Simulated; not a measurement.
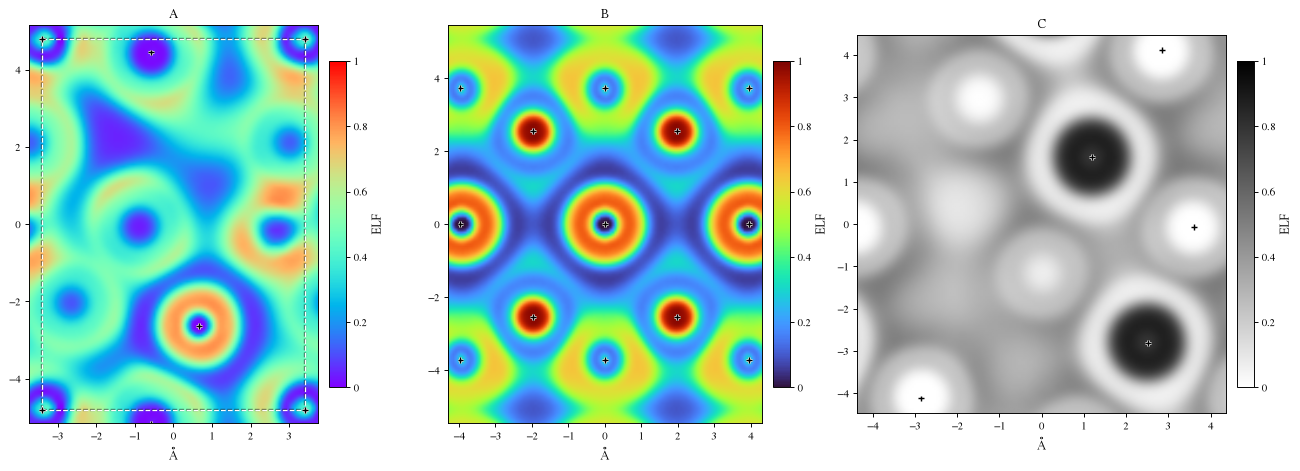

The ELF of 3 systems, each on a plane through atoms (crosses mark nuclei in the plane).

These are results of an electronic-structure code, DFT PBEsol, scalar-relativistic, plane waves, PAW, not measurements.

System 1: LiLu₈Zn₁₆ (cell with a defect), the (100) plane of the calculation cell. Computed without spin polarisation.

```cif
data_structure
_symmetry_space_group_name_H-M 'P 1'
_symmetry_Int_Tables_number 1
_cell_length_a 8.0356
_cell_length_b 8.0356
_cell_length_c 8.5698
_cell_angle_alpha 105.824
_cell_angle_beta 105.824
_cell_angle_gamma 114.733
_cell_volume 433.61
loop_
_atom_site_label
_atom_site_type_symbol
_atom_site_fract_x
_atom_site_fract_y
_atom_site_fract_z
_atom_site_occupancy
Lu1 Lu 0.13767 0.38669 0.52758 1
Lu2 Lu 0.88452 0.63354 0.02132 1
Lu3 Lu 0.63765 0.88668 0.52758 1
Lu4 Lu 0.36935 0.11839 0.99097 1
Lu5 Lu 0.10618 0.36657 0.97595 1
Lu6 Lu 0.90345 0.65249 0.49504 1
Lu7 Lu 0.61754 0.85519 0.97593 1
Lu8 Lu 0.33937 0.08841 0.49508 1
Zn1 Zn 0.08313 0.09292 0.17043 1
Zn2 Zn 0.80431 0.34699 0.65451 1
Zn3 Zn 0.57424 0.58410 0.17043 1
Zn4 Zn 0.33238 0.83508 0.67070 1
Zn5 Zn 0.18483 0.64320 0.33126 1
Zn6 Zn 0.92815 0.89708 0.83527 1
Zn7 Zn 0.70454 0.11997 0.32774 1
Zn8 Zn 0.43495 0.40390 0.83528 1
Zn9 Zn 0.83508 0.32325 0.17041 1
Zn10 Zn 0.59798 0.55332 0.65451 1
Zn11 Zn 0.34391 0.83215 0.17042 1
Zn12 Zn 0.08605 0.08141 0.67071 1
Zn13 Zn 0.37098 0.45354 0.32776 1
Zn14 Zn 0.14806 0.67718 0.83527 1
Zn15 Zn 0.89419 0.93386 0.33127 1
Zn16 Zn 0.65487 0.18397 0.83528 1
Li1 Li 0.54950 0.29850 0.35123 1
```

System 2: EuCo₂As₂, the (100) plane of the conventional cell. Space group I4/mmm; a generated structure, not necessarily the stable one; no Hubbard U on the f states and no spin–orbit coupling; spin-polarised.

```
Eu Co As
1.0
     3.95770    0.00000    0.00000
     0.00000    3.95770    0.00000
     0.00000    0.00000   10.21176
Eu Co As
2 4 4
Cartesian
  0.0000 0.0000 0.0000
  1.9789 1.9789 5.1059
  0.0000 1.9789 2.5529
  1.9789 0.0000 7.6588
  1.9789 0.0000 2.5529
  0.0000 1.9789 7.6588
  0.0000 0.0000 3.7305
  1.9789 1.9789 8.8363
  0.0000 0.0000 6.4813
  1.9789 1.9789 1.3754
```

System 3: EuAl₂Ge₂ (amorphous cell), the (101̄) plane of the calculation cell. Not relaxed (largest force component 1.3 eV/Å); no Hubbard U on the f states and no spin–orbit coupling; spin-polarised.

```yaml
crystal:
  lattice:
    - [6.79601, 0.00000, 0.00000]
    - [0.00000, 6.79601, 0.00000]
    - [0.00000, 0.00000, 6.79601]
  atoms:
    - { symbol: Al, position: [0.60773, 0.35603, 0.00186] }
    - { symbol: Al, position: [0.49874, 0.02105, 0.21079] }
    - { symbol: Al, position: [0.69321, 0.65354, 0.27231] }
    - { symbol: Al, position: [0.01070, 0.32485, 0.14623] }
    - { symbol: Al, position: [0.44859, 0.71298, 0.91079] }
    - { symbol: Al, position: [0.58427, 0.43311, 0.61118] }
    - { symbol: Eu, position: [0.15639, 0.68448, 0.50858] }
    - { symbol: Eu, position: [0.27685, 0.12680, 0.79452] }
    - { symbol: Eu, position: [0.81916, 0.03074, 0.82774] }
    - { symbol: Ge, position: [0.35661, 0.38278, 0.28140] }
    - { symbol: Ge, position: [0.11602, 0.80245, 0.06701] }
    - { symbol: Ge, position: [0.92175, 0.54138, 0.84617] }
    - { symbol: Ge, position: [0.88490, 0.98199, 0.32966] }
    - { symbol: Ge, position: [0.95971, 0.30617, 0.54620] }
    - { symbol: Ge, position: [0.54676, 0.84767, 0.57394] }
```

> Which map belongs to which system?

Panel A is system 3, EuAl₂Ge₂: the plane holds Al, Eu and Ge. Panel B is system 2, EuCo₂As₂: the plane holds Eu, Co and As. Co–As (2.30 Å): the ELF is about 0.40 at the midpoint. Panel C is system 1, LiLu₈Zn₁₆: the plane holds Lu and Zn.

Wall times: PBEsol single point (15 atoms), 33 s on 8 threads of Arm Neoverse V2; PBEsol cell relaxation (5 atoms), 82 s on 8 threads of Arm Neoverse V1; PBEsol relaxation (25 atoms), 5.6 min on 8 threads of Arm Neoverse V2. Launch command: `dft run input.yaml --threads 8 --pin off --max-ram 14336MiB --backend cpu --events-out ev --progress --plain --runs-dir out`. Each time covers all that its run computed. The hosts were shared, so the times are rough. The program was a development build.
